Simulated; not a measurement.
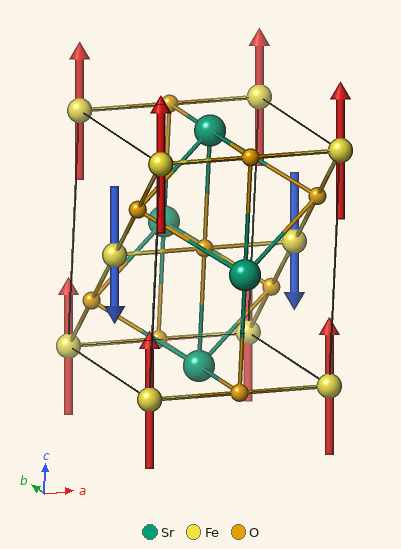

This ball-and-stick model is shown slightly off an axis. Lines trace the edges of the cell (the run's own, in a reduced setting). Arrows are the site magnetic moments above 0.25 μB (those induced on non-metal atoms are left out); longer means larger, and red and blue are up and down (without spin-orbit coupling the axis itself is arbitrary).

This is the lowest state found for SrFeO₂. Calculation details: DFT, PAW plane waves, r2SCAN+U; plane-wave cutoff 500 eV, k-points about 0.31 Å⁻¹ apart, cold smearing of 0.021 eV, U_eff = 5.30 eV on Fe d, collinear spins.

Classify the order and state the moments.

Antiferromagnetic (within this cell). Site moments: 1 Fe +3.4 μB and 1 Fe −3.4 μB. The net spin moment of the whole cell is 0.0 μB.

About the cell: it is a structure as deposited in the Crystallography Open Database, scaled to 101.6 % of the listed volume, and it is unrelaxed. It went into a calculation with the program.

The run behind this (8 atoms in its input) needed 74 s of wall time on one thread (processor not recorded). The program was a development build.
